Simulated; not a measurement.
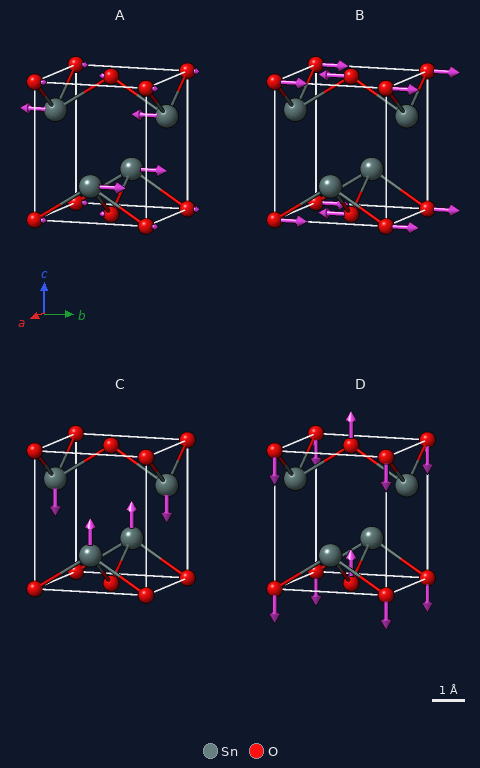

Four optical modes of crystalline SnO relaxed at 7 GPa at the zone centre, in no order (one member of each degenerate set). The pink arrows give the relative displacements of the atoms. A ball-and-stick model of the cell of the calculation, seen slightly off an axis.

Computed with DFT PBEsol, scalar-relativistic, plane waves, PAW. Set-up: plane-wave cutoff 420 eV; k-point mesh 12 × 12 × 10; occupations fermi dirac; smearing width 0.15 eV; target pressure 7 GPa; no spin polarisation.

The frequencies depend somewhat on the k-mesh and the smearing.

Question: Rank the modes by frequency, softest first.

Answer: A (129 cm⁻¹), C (221 cm⁻¹), D (375 cm⁻¹), B (508 cm⁻¹). A, E_g: All motion is along b; atoms of one kind move against one another, with no net shift of any sublattice; the kinetic energy is shared as Sn 99 %, O 1 %. C, A₁g: The O atoms stay at rest; all motion is along c; atoms of one kind move against one another, with no net shift of their sublattice. D, B₁g: The Sn atoms stay at rest; all motion is along c; atoms of one kind move against one another, with no net shift of their sublattice. B, E_g: The Sn atoms hardly move; all motion is along b; atoms of one kind move against one another, with no net shift of their sublattice; it stretches short O–Sn bonds (2.19 Å); the kinetic energy is shared as O 99 %, Sn 1 %. The crystal is metallic in this run.

Run time: the PBEsol phonon run behind this needed 2.2 min (wall time) on one thread of Intel Xeon Platinum 8488C (Sapphire Rapids), with a peak memory of 1.7 GiB. The command was `dft run input.yaml --threads 1 --pin off --max-ram 3072MiB --backend cpu --events-out ev --progress --plain --runs-dir out`. The host was shared with other jobs. The program was a development build.
